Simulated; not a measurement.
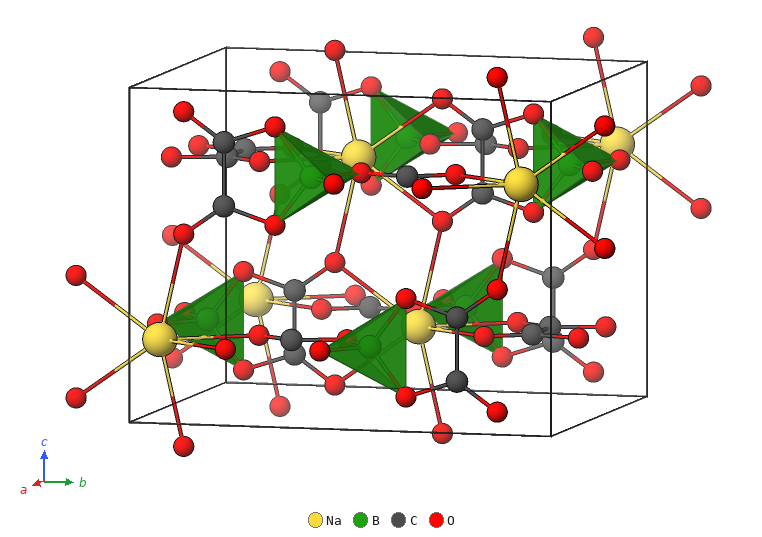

A polyhedral rendering, viewed slightly off an axis. The parallelepiped is the conventional unit cell. Some atoms of the next cells are drawn as well.

Unit-cell dimensions: a = 8.37 Å, b = 10.44 Å, c = 8.04 Å, α = 90.00°, β = 90.00°, γ = 90.00°.

A stick is drawn for B–O up to 1.74 Å, C–C up to 1.76 Å, C–O up to 1.65 Å, Na–O up to 3.02 Å (cut-off distances).

The composition is NaBC$_{4}$O$_{8}$.

### To which lattice type does it belong?

Base-centred orthorhombic.

### In how many dimensions do the bonds extend?

The bonds build NaBC4O8 layers parallel to (100).

### How are the polyhedra built and linked?

The polyhedra are BO4 tetrahedra; they share no atoms with one another.

The model was built from a structure listed in the Materials Project. Earlier steps of the study may have refined or changed the cell and positions. It went into a calculation with the program.

At this level of theory the cell isn't at rest (stretched, at -5 GPa and force components up to 0.9 eV/Å), so its distances can differ from those at equilibrium, the more so the softer the solid.

Time and hardware: a run of the calculation behind this (28 atoms in its input) took 3.6 min (wall time) on one thread of Arm Neoverse V1. Command: `dft run input.yaml --threads 1 --pin off --max-ram 2560MiB --backend cpu --events-out ev --progress --plain --runs-dir out`. The host was shared with other jobs. The program was a development build.
